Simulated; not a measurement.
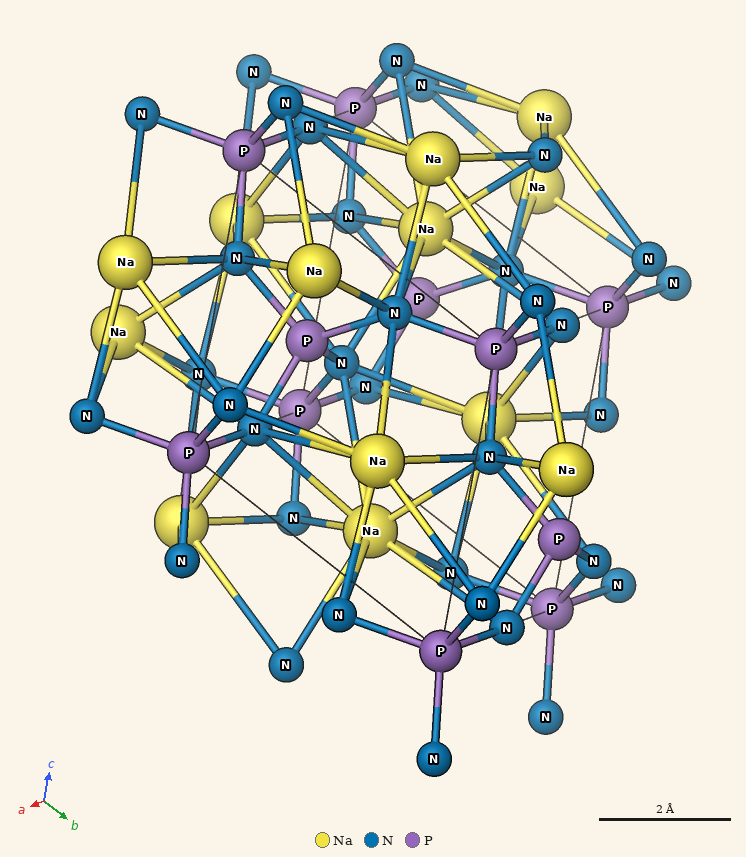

Crystal structure, ball-and-stick style, seen slightly off an axis. Lines trace the edges of the simulation cell. Atoms of adjacent cells appear where they bond to atoms in the box.

```yaml
crystal:
  lattice:
    - [-2.51964, 2.51964, 3.53512]
    - [2.51964, -2.51964, 3.53512]
    - [2.51964, 2.51964, -3.53512]
  atoms:
    - { symbol: Na, position: [0.50000, 0.50000, 0.00000] }
    - { symbol: Na, position: [0.25000, 0.75000, 0.50000] }
    - { symbol: N, position: [0.37500, 0.24890, 0.37390] }
    - { symbol: N, position: [0.75110, 0.12500, 0.12610] }
    - { symbol: N, position: [0.87500, 0.00110, 0.62610] }
    - { symbol: N, position: [0.99890, 0.62500, 0.87390] }
    - { symbol: P, position: [0.00000, 0.00000, 0.00000] }
    - { symbol: P, position: [0.75000, 0.25000, 0.50000] }
```

Run with DFT, PAW plane waves, r2SCAN and these settings: a cutoff energy of 500 eV, a 7×7×7 sampling of the Brillouin zone, Fermi-Dirac smearing of 0.1 eV, no spin polarisation.

**How charged are the atoms, by the Bader scheme?**

Na +0.86 e; P +3.54 e; N -2.20 e.

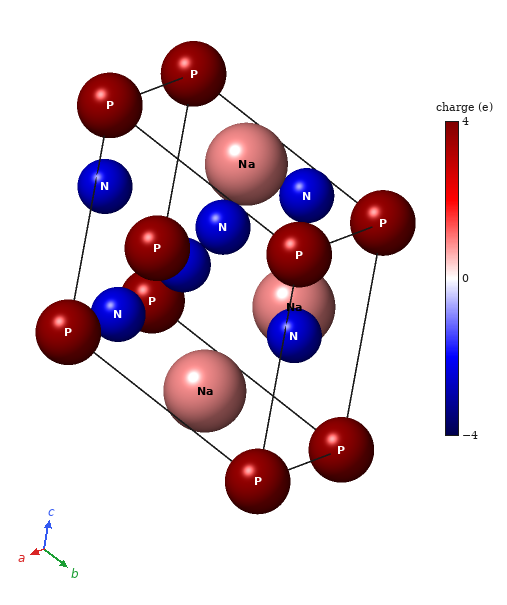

The atoms coloured by those charges.

Shown is a structure as deposited in the Crystallography Open Database, scaled to 104.1 % of the listed volume, as it stood before any relaxation. It was run through an electronic-structure code as a DFT input.

At this level of theory the cell isn't at rest (stretched, at -7 GPa), so its distances can differ from those at equilibrium, the more so the softer the solid.

Run time: the run behind this (8 atoms in its input) needed 3.8 min (wall time) on one thread (processor not recorded). The program was a development build.
